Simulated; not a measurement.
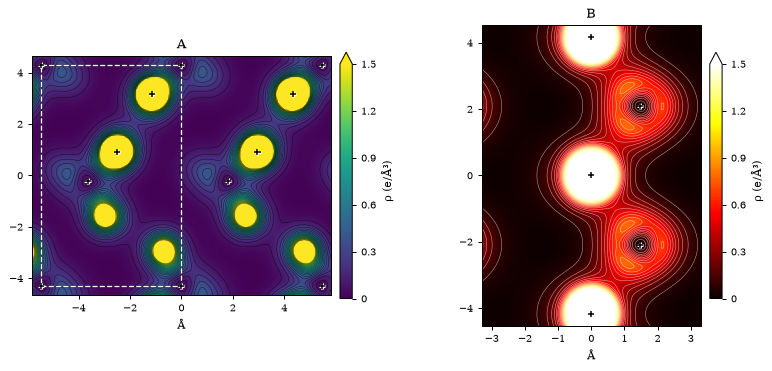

The valence pseudo-density of 2 systems, each on a plane through atoms (crosses mark nuclei in the plane).

Method: DFT, HSE06, plane waves, PAW.

System 1: InP, the (110) plane of the conventional cell. Space group F-43m; started from the zincblende prototype, which need not be the ambient phase.

```yaml
crystal:
  lattice:
    - [5.90758, 0.00000, 0.00000]
    - [0.00000, 0.00000, -5.90758]
    - [0.00000, 5.90758, 0.00000]
  atoms:
    - { symbol: In, position: [0.50000, 0.50000, 0.00000] }
    - { symbol: In, position: [0.00000, 0.50000, 0.50000] }
    - { symbol: In, position: [0.00000, 0.00000, 0.00000] }
    - { symbol: In, position: [0.50000, 0.00000, 0.50000] }
    - { symbol: P, position: [0.25000, 0.75000, 0.25000] }
    - { symbol: P, position: [0.75000, 0.75000, 0.75000] }
    - { symbol: P, position: [0.75000, 0.25000, 0.25000] }
    - { symbol: P, position: [0.25000, 0.25000, 0.75000] }
```

System 2: SiO2, the (110) plane of the conventional cell. Space group P3₂21; a cell that goes back to a database of computed crystals (as listed there, or changed since), not necessarily the ambient phase; started from the database structure prototype, which need not be the ambient phase; changed on purpose from its base cell (hydrostatic strain +1.0%).

Q: Which map belongs to which system?

A: Panel A is system 2, SiO2: the plane holds Si and O. Si–O (1.62 Å): ρ at the midpoint is about 1.3 e/Å³. Panel B is system 1, InP: the plane holds In and P. In–P (2.56 Å): ρ is about 0.45 e/Å³ halfway.

Of two timed runs behind this (HSE06 single point; inputs of 2 to 9 atoms), the shorter took 24 s of wall time and the longer 55 s, on one NVIDIA H100 GPU, with 2 threads of AMD EPYC 7R13 (Zen 3). The hosts were shared, so the times are rough. The program was a development build.
